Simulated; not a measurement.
# Geometry relaxation, with input and output: Ga2AsP

Ga2AsP (P1, 12 atoms in the cell), computed with DFT PBEsol, scalar-relativistic, plane waves, PAW.

The structure derives from a Materials Project entry. The run did not end well. It belongs to a series of runs on one base structure; here: shear of c along a, cell held, atoms relaxed: +1.5 %. Figures and captions count atoms from 1; the log counts them from 0 in places.

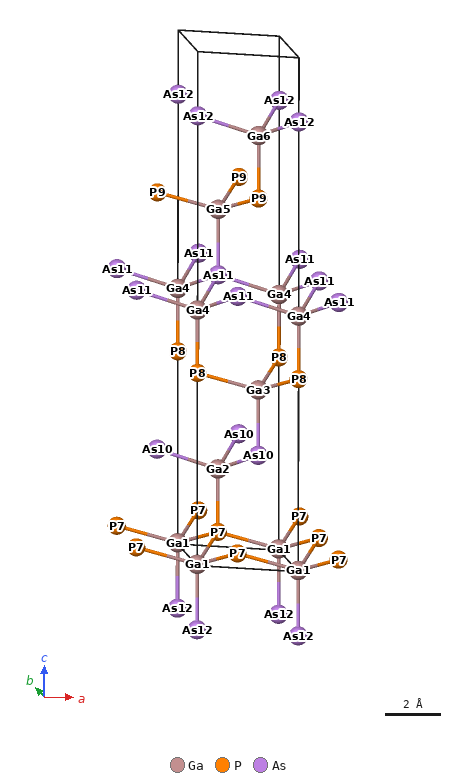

*The structure as given in the input (ball-and-stick view of the cell of the calculation, seen slightly off an axis; bonded neighbours outside the cell are drawn too; atoms are numbered from 1 in the order of the input). An atom can appear more than once, as a periodic image.*

### Input
```yaml
crystal:
  lattice:
    - [3.9221596159, 0.0, 0.0]
    - [-1.961079808, 3.3966898651, 0.0]
    - [0.2883882464, 0.0, 19.2258830907]
  atoms:
    - { symbol: Ga, position: [0.0, 0.0, 0.0024966173] }
    - { symbol: Ga, position: [0.3333333333, 0.6666666667, 0.1640880277] }
    - { symbol: Ga, position: [0.6666666667, 0.3333333333, 0.3358299506] }
    - { symbol: Ga, position: [0.0, 0.0, 0.4974213611] }
    - { symbol: Ga, position: [0.3333333333, 0.6666666667, 0.6691632839] }
    - { symbol: Ga, position: [0.6666666667, 0.3333333333, 0.8307546944] }
    - { symbol: P, position: [0.3333333333, 0.6666666667, 0.0415557183] }
    - { symbol: P, position: [0.0, 0.0, 0.3748890517] }
    - { symbol: P, position: [0.6666666667, 0.3333333333, 0.708222385] }
    - { symbol: As, position: [0.6666666667, 0.3333333333, 0.2085263133] }
    - { symbol: As, position: [0.3333333333, 0.6666666667, 0.5418596467] }
    - { symbol: As, position: [0.0, 0.0, 0.87519298] }
basis:
  ecutwfc: 420
kpoints:
  mp_grid: { grid: [12, 12, 2] }
hamiltonian:
  xc: pbesol
scf:
  occupations: { method: gaussian, width: 0.02 }
output:
  forces: true
  stress: true
  eigenvalues: true
relax:
  adjacent_minimum: "off"
  f_tol: 0.008
  max_steps: 40
```

Hardware: 1 thread of Arm Neoverse V2, 24 GiB of memory available, shared host.

Run as:
```bash
dft run input.yaml --threads 1 --pin off --max-ram 2560MiB --backend cpu --events-out ev --progress --plain --runs-dir out
```

### What the program printed
```
Warning: output.stress: scf.convergence.dr2_threshold = 6.4e-8 eV (the default of a walk held to its f_tol) is looser than the 1.2e-9 eV advised for a printed stress (1e-10 eV for each atom of the cell: 12). What an SCF threshold leaves in a stress goes as its square root, and in the free energy as the threshold itself, and one threshold admits the most on a small cell: of the crystals measured, under no hybrid functional and no lock of the moments, on runs that ended without the residual-converged pass, on stresses that held no estimate of that error, the worst erred by over 100 MPa in a component at 1e-7 eV an atom and by under 5 at 1e-10. Every solve of this run answers to scf.convergence.dr2_threshold, and the tensor of one is reported: a single SCF on the reported geometry and on this run's grids (its basis.xc_grid and basis.ecutrho_ratio typed), with scf.convergence.dr2_threshold at 1.2e-9 eV or tighter, prints it and tightens no other solve. Else set scf.convergence.dr2_threshold to 1.2e-9 eV or tighter. The threshold is an SCF's pass mark: one that does not reach it within its budget of iterations ends unconverged, or closes short of it on a stop that the run arms, and scf.convergence.dr2_threshold's page says what that costs each kind of run
Engine: dft, aarch64-unknown-linux-gnu
Pseudopotentials: kind: paw
Pseudopotential: Ga, paw, valence charge 13, recommended cutoff 420 eV (normal), Ga.paw
Pseudopotential: P, paw, valence charge 5, recommended cutoff 420 eV (normal), P.paw
Pseudopotential: As, paw, valence charge 15, recommended cutoff 420 eV (normal), As.paw
Functional definition: PBEsol
  exchange = pbesol_x
  correlation = pbesol_c
Crystal: 12 atoms, lattice volume = 256.134 Å³
Basis set: ecut = 420 eV, 5075 PW (Γ), exchange–correlation on 54×54×270 points (8 copies of the dense FFT grid, shifted against one another)
Bands: 83, of which v1, the nominal top of the filled ones, is band 69 counted from 1 (68 counted from 0)
Symmetry: 3 space group operations
Space group: P1 (ITA 1), of the structure as read, at distance tolerance 6.4e-5 Å
k-points: 148 of 288 (time reversal used)
Non-local potential: Ga, projectors of the file, l = 0: 2, l = 1: 2, l = 2: 3, l = 3: 1
Non-local potential: P, projectors of the file, l = 0: 2, l = 1: 2, l = 2: 2
Non-local potential: As, projectors of the file, l = 0: 2, l = 1: 2, l = 2: 3, l = 3: 1
PAW form: soft (Blöchl's): semilocal exchange-correlation on the pseudo side does not see the compensation charge
PAW frozen core: Ga, regenerated for the run's functional, and the local potential with it (the file was generated under x = pbe(κ = 0.804, μ = 0.2195149727645171), c = pbe(β = 0.06672455060314922))
PAW frozen core: P, regenerated for the run's functional, and the local potential with it (the file was generated under x = pbe(κ = 0.804, μ = 0.2195149727645171), c = pbe(β = 0.06672455060314922))
PAW frozen core: As, regenerated for the run's functional, and the local potential with it (the file was generated under x = pbe(κ = 0.804, μ = 0.2195149727645171), c = pbe(β = 0.06672455060314922))
PAW one-centre angular grid: Ga, 590 points (default); XC on 64 Gauss nodes
PAW one-centre angular grid: P, 110 points (default); XC on 64 Gauss nodes
PAW one-centre angular grid: As, 590 points (default); XC on 64 Gauss nodes
Initial density: superposition of atomic densities (neutral atoms: chi_scale 0, normalization atom), corrected by the library's trained network
Initial wavefunctions: pseudopotential atomic-orbital guess
Functional: x = pbesol(κ = 0.804, μ = 0.12345679012345678), c = pbesol(β = 0.046)
SCF iter   1: F=—  HF=-39122.659456 eV  |F-HF|=—  |Δ(HF+E_count)|=         —  Δρ=4.06e-3  dr2=7.37e-2  ethr=1.77e-3  ⟨swp⟩=7.0  Hψ=48898  notcnv=0  defer=33
preconditioner: auto → Resta (q_TF=auto, 2.461 Å⁻¹)  ε∞=3.9  [insulator: Δε(μ)=0.948 eV  Ē_g=14.068 eV  σ=0.020 eV  W_gap=1.00  n_scr=72 (ndim 8)  ℏωp=24.1 eV  f_vac=0.041  D(μ)=0.00/eV (n_scr^D=0)  ε∞_Penn≈3.9]
SCF iter   2: F=—  HF=-39122.629490 eV  |F-HF|=—  |Δ(HF+E_count)|=   3.00e-2  Δρ=2.04e-3  dr2=1.55e-2  ethr=5.34e-5  ⟨swp⟩=2.8  Hψ=17614  notcnv=0  defer=1045
SCF iter   3: F=—  HF=-39122.627203 eV  |F-HF|=—  |Δ(HF+E_count)|=   2.29e-3  Δρ=7.33e-4  dr2=1.59e-3  ethr=1.13e-5  ⟨swp⟩=2.0  Hψ=20262  notcnv=0  defer=1045
SCF iter   4: F=—  HF=-39122.626913 eV  |F-HF|=—  |Δ(HF+E_count)|=   2.89e-4  Δρ=3.27e-4  dr2=4.64e-4  ethr=1.15e-6  ⟨swp⟩=2.0  Hψ=19831  notcnv=0  defer=1045
SCF iter   5: F=—  HF=-39122.626971 eV  |F-HF|=—  |Δ(HF+E_count)|=   5.84e-5  Δρ=1.16e-4  dr2=4.89e-5  ethr=3.36e-7  ⟨swp⟩=2.0  Hψ=19231  notcnv=0  defer=1045
SCF iter   6: F=—  HF=-39122.627021 eV  |F-HF|=—  |Δ(HF+E_count)|=   4.90e-5  Δρ=2.51e-5  dr2=1.80e-6  ethr=3.55e-8  ⟨swp⟩=3.0  Hψ=24649  notcnv=0  defer=1045
SCF iter   7: F=-39122.627022 eV  HF=-39122.627022 eV  |F-HF|=7.68e-8  |Δ(HF+E_count)|=   1.69e-6  Δρ=1.00e-5  dr2=1.89e-7  ethr=1.16e-9  ⟨swp⟩=10.8  Hψ=61966  notcnv=0
SCF 1 converged in 7 iterations: F = -39122.627022 eV  dr2 = 1.89e-7
  greatest PAW one-centre occupation: 0.999 electrons in one spin orbital (limit 2), on the As atom at site 11 (counted from 0), in its partial waves of l = 2
relax step   1: F+E_penalty+E_count = -39122.62702231 eV  Δ(F+E_penalty+E_count) = +0.000e0 eV  max|allowed force component| = 7.710e-2 eV/Å  Δτ_max = 0.0000 Å  (7 SCF iters, dr2 threshold 1.60e-6 eV, accepted)
Initial density: handed on by an earlier stage of this run
Initial wavefunctions: those handed on with the density
iter 1 solved again at ethr=5.99e-8 eV; its pass at ethr=3.10e-3 eV (dr2=8.26e-5 eV) is discarded
SCF iter   1: F=—  HF=-39122.628248 eV  |F-HF|=—  |Δ(HF+E_count)|=         —  Δρ=2.86e-4  dr2=8.29e-5  ethr=5.99e-8  ⟨swp⟩=2.8  Hψ=34265  notcnv=0  defer=1041
preconditioner: auto → Resta (q_TF=auto, 2.461 Å⁻¹)  ε∞=3.9  [insulator: Δε(μ)=0.940 eV  Ē_g=14.085 eV  σ=0.020 eV  W_gap=1.00  n_scr=72 (ndim 8)  ℏωp=24.1 eV  f_vac=0.029  D(μ)=0.00/eV (n_scr^D=0)  ε∞_Penn≈3.9]
SCF iter   2: F=—  HF=-39122.628253 eV  |F-HF|=—  |Δ(HF+E_count)|=   4.38e-6  Δρ=1.49e-4  dr2=2.47e-5  ethr=5.99e-8  ⟨swp⟩=1.0  Hψ=11243  notcnv=0  defer=1041
SCF iter   3: F=—  HF=-39122.628250 eV  |F-HF|=—  |Δ(HF+E_count)|=   2.35e-6  Δρ=1.55e-5  dr2=6.15e-7  ethr=1.79e-8  ⟨swp⟩=2.5  Hψ=19794  notcnv=0  defer=1041
```

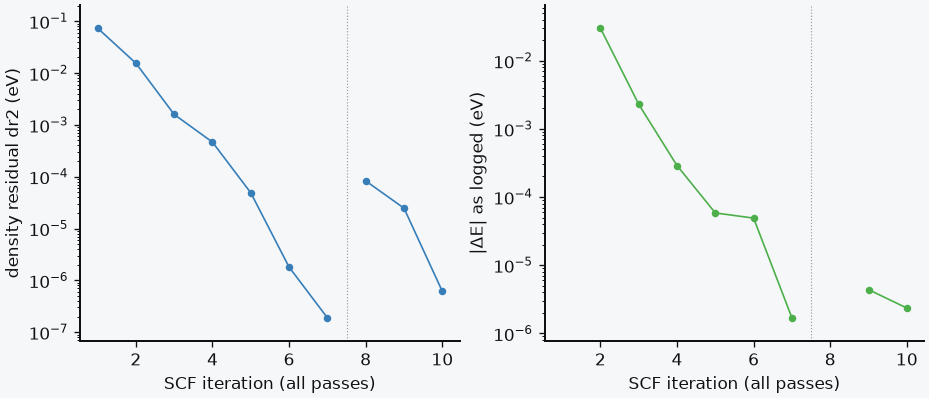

*Convergence of the self-consistent field: density residual dr2 and size of the energy change against the SCF iteration. Dotted lines part the SCF passes that the log prints in full.*

```
Step cancelled. What follows is not a result of the run: it is the report of the last solve that finished, which converged after 7 SCF iterations.
Free energy (F): -39122.627022 eV
Harris-Foulkes:  -39122.627022 eV  (|F-HF|=7.68e-8)
Internal energy: -39122.627022 eV  (E = F + TS)
E sigma→0 (E₀):  -39122.627022 eV
Fermi energy:    8.166975 eV
--- Per-component energies (eV) ---
  E_band       = -1131.036004
  E_kinetic    = 1216.634737
  E_local      = -19136.965808  (includes V_loc(G=0)·N_el)
  E_nonlocal   = 653.183019
  E_hartree    = 9352.024968
  E_xc         = -830.832240
  E_vxc        = -769.470466  (∫ρ·V_xc dr)
  E_paw        = -18739.166908  (= ΣΔE_a)
  E_vpaw       = -1798.423804  (= ΣTr[D̂ρ^β])
  E_aug_tail   = -0.000690  (compensation charges beyond the density's cutoff)
  E_ewald      = -11645.719540
  E_core_change = 8.215441  (= ΣΔE_core)
  E_smearing   = -0.000000  (= −TS)
  E_closure    = 0.000000  (closes the sum)
  Σ components = -39122.627022   (vs F -39122.627022, Δ=0.00e0)
--- Forces (eV/Å), atoms counted from 1 ---
  atom   1  Ga     0.05604982     0.00135898    -0.00249734
  atom   2  Ga     0.07355186     0.00189382    -0.00316509
  atom   3  Ga     0.05604982     0.00135898    -0.00249734
  atom   4  Ga     0.07355186     0.00189382    -0.00316509
  atom   5  Ga     0.05604982     0.00135898    -0.00249734
  atom   6  Ga     0.07355186     0.00189382    -0.00316509
  atom   7  P     -0.05249652    -0.00135602     0.00144379
  atom   8  P     -0.05249652    -0.00135602     0.00144379
  atom   9  P     -0.05249652    -0.00135602     0.00144379
  atom  10  As    -0.07710436    -0.00189672     0.00421470
  atom  11  As    -0.07710436    -0.00189672     0.00421470
  atom  12  As    -0.07710436    -0.00189672     0.00421470
  max |Σ_I F_I| component: 1.18e-5 eV/Å
--- Band table (eV; the first three rows and the last of 148) ---
  k-point 0: bands = ["-27.3750", "-27.3750", "-27.3750", "-27.3721", "-27.3721", "-27.3721", "-27.3713", "-27.3713", "-27.3713", "-27.3620", "-27.3620", "-27.3620", "-27.3607", "-27.3607", "-27.3607", "-7.2155", "-7.2097", "-7.2097", "-7.1541", "-7.1530", "-7.1530", "-7.1510", "-7.1499", "-7.1499", "-7.0800", "-7.0784", "-7.0784", "-7.0778", "-7.0760", "-7.0760", "-7.0585", "-7.0585", "-7.0477", "-7.0011", "-7.0011", "-6.9986", "-6.9980", "-6.9980", "-6.9958", "-6.9237", "-6.9237", "-6.9232", "-6.9213", "-6.9213", "-6.9208", "-5.0729", "-4.7433", "-4.7433", "-3.8029", "-3.8029", "-3.1167", "0.8881", "2.2385", "2.2385", "5.0180", "5.0180", "6.3272", "6.4107", "6.4933", "6.4933", "6.5597", "6.5597", "7.3304", "7.3304", "7.3776", "7.3776", "7.5602", "7.6735", "7.6985", "8.6355", "8.8821", "8.9849", "8.9849", "9.6441", "9.6441", "11.2399", "11.3452", "11.3961", "11.7419", "11.7419", "11.8242", "11.8242", "12.2511"]
  k-point 1: bands = ["-27.3750", "-27.3750", "-27.3750", "-27.3721", "-27.3721", "-27.3721", "-27.3713", "-27.3713", "-27.3713", "-27.3620", "-27.3620", "-27.3620", "-27.3607", "-27.3607", "-27.3607", "-7.2137", "-7.2137", "-7.2076", "-7.1537", "-7.1537", "-7.1526", "-7.1506", "-7.1506", "-7.1496", "-7.0795", "-7.0795", "-7.0779", "-7.0773", "-7.0773", "-7.0754", "-7.0622", "-7.0512", "-7.0512", "-7.0020", "-6.9995", "-6.9995", "-6.9987", "-6.9965", "-6.9965", "-6.9239", "-6.9234", "-6.9234", "-6.9215", "-6.9210", "-6.9210", "-4.9878", "-4.9878", "-4.4646", "-4.1784", "-3.3348", "-3.3348", "1.2729", "1.2729", "3.3957", "3.6873", "6.3735", "6.3735", "6.4522", "6.4522", "6.5248", "6.5248", "6.5799", "6.6352", "7.1927", "7.2526", "7.5614", "7.5614", "7.5925", "7.5925", "8.8451", "8.8451", "9.0888", "9.3967", "9.3967", "9.5703", "11.4026", "11.4026", "11.5037", "11.5037", "11.5439", "11.5439", "11.9286", "11.9853"]
  k-point 2: bands = ["-27.3749", "-27.3749", "-27.3749", "-27.3721", "-27.3721", "-27.3721", "-27.3712", "-27.3712", "-27.3712", "-27.3620", "-27.3620", "-27.3620", "-27.3607", "-27.3607", "-27.3607", "-7.2155", "-7.2105", "-7.2103", "-7.1558", "-7.1553", "-7.1550", "-7.1499", "-7.1490", "-7.1487", "-7.0805", "-7.0798", "-7.0795", "-7.0779", "-7.0766", "-7.0763", "-7.0565", "-7.0564", "-7.0471", "-7.0015", "-7.0011", "-6.9999", "-6.9970", "-6.9965", "-6.9947", "-6.9245", "-6.9244", "-6.9241", "-6.9218", "-6.9216", "-6.9213", "-4.9954", "-4.6690", "-4.6685", "-3.7364", "-3.7353", "-3.0565", "0.9286", "2.2491", "2.2522", "4.8701", "4.9072", "5.7633", "5.8433", "6.1125", "6.2542", "6.2701", "6.4892", "6.6853", "6.7260", "6.9985", "7.0967", "7.4418", "7.4502", "7.5311", "9.2447", "9.5081", "9.5174", "9.5236", "10.1281", "10.2307", "11.1349", "11.2603", "11.5409", "11.5952", "11.6067", "11.7389", "11.9719", "12.0884"]
  k-point 147: bands = ["-27.3745", "-27.3745", "-27.3745", "-27.3720", "-27.3720", "-27.3720", "-27.3706", "-27.3706", "-27.3706", "-27.3612", "-27.3612", "-27.3612", "-27.3605", "-27.3605", "-27.3605", "-7.2416", "-7.2416", "-7.2372", "-7.1803", "-7.1803", "-7.1763", "-7.1271", "-7.1271", "-7.1252", "-7.0981", "-7.0981", "-7.0951", "-7.0669", "-7.0654", "-7.0654", "-7.0646", "-7.0600", "-7.0600", "-6.9901", "-6.9876", "-6.9876", "-6.9737", "-6.9712", "-6.9712", "-6.9409", "-6.9389", "-6.9389", "-6.9146", "-6.9141", "-6.9141", "-3.1501", "-3.1501", "-2.9738", "-2.6783", "-2.3451", "-2.3451", "0.8889", "0.8889", "1.0500", "1.0500", "1.2753", "1.4524", "4.2461", "4.3827", "4.5606", "4.5606", "4.9074", "4.9074", "5.2891", "5.7560", "5.9328", "5.9328", "6.3341", "6.3341", "9.1037", "9.1037", "9.4424", "9.4424", "9.5885", "9.6792", "9.6792", "10.0639", "12.0635", "12.0635", "12.2316", "12.2951", "12.5133", "12.5133"]
End of that report.
Error: SIGTERM received: cancelled by the caller after 3 completed SCF iterations
```

### What the run reported

| quantity | value |
| --- | --- |
| outcome | stopped at the time limit |
| space group (tolerance 0.01 Å) | P1 (1) |
| wall time | 7.4 min |
| peak memory | 2 GiB |

### What went wrong

The run was cut off by its time limit, so the output is incomplete. Warnings of the run: the SCF threshold is looser than advised for the printed stress.
